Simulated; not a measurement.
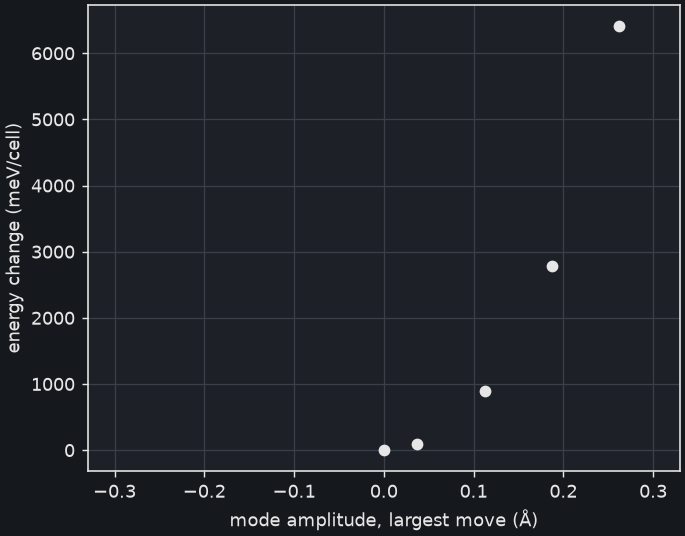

The figure shows the energy change against mode amplitude for BN, space group P6_3mc (No. 186).

The given structure:
```
CELL_PARAMETERS angstrom
2.54397 0.00000 0.00000
-1.27198 2.20314 0.00000
0.00000 0.00000 4.20774
ATOMIC_POSITIONS crystal
B 0.66667 0.33333 0.99980
B 0.33333 0.66667 0.49980
N 0.66667 0.33333 0.62520
N 0.33333 0.66667 0.12520
```

Displacement pattern for amplitude 1 (x, y, z for each atom, in the order of the cell):
| atom | x | y | z |
| --- | --- | --- | --- |
| B1 | 0.00 | 0.00 | 0.69 |
| B2 | 0.00 | 0.00 | −0.69 |
| N3 | 0.00 | 0.00 | −1.00 |
| N4 | 0.00 | 0.00 | 1.00 |

Method: a normal mode of the cell frozen into a crystal at growing amplitude, by plane-wave density functional theory with PAW datasets, free energies less that of the undisturbed cell; scalar-relativistic. Level: r2SCAN, no spin polarisation.

- wave cutoff: 500 eV
- k mesh: 12×12×6
- occupations: Gaussian
- smearing width: 0.05 eV
- k shift: (0, 0, 0) (mesh steps)
- start: relaxed

The points at mode amplitude −0.225, −0.075, 0.15 and 0.3 follow from computed ones by symmetry.

The points at mode amplitude −0.3000 Å, −0.2250 Å, −0.1500 Å, −0.0750 Å, 0.0750 Å, 0.1500 Å, 0.2250 Å and 0.3000 Å are left out of the plot. What values does the calculation give there?

```tsv
mode amplitude, largest move (Å)	energy change (meV/cell)
-0.3000	9247.8
-0.2250	4318.0
-0.1500	1677.4
-0.0750	386.5
0.0750	386.5
0.1500	1677.4
0.2250	4318.0
0.3000	9247.8
```

Note: atoms far too close at some points of the scan.

Timing: 9 of the runs behind this (r2SCAN single point; inputs of 4 atoms) took 1.6 to 6.4 s of wall time each (median 2 s), on 1 to 2 threads of Arm Neoverse V2 or Intel Xeon 6975P-C (Granite Rapids). Launch command of the longest: `dft run input.yaml --threads 1 --pin off --max-ram 2560MiB --backend cpu --events-out ev --progress --plain --runs-dir out`. The hosts were shared, so the times are rough. The program was a development build.
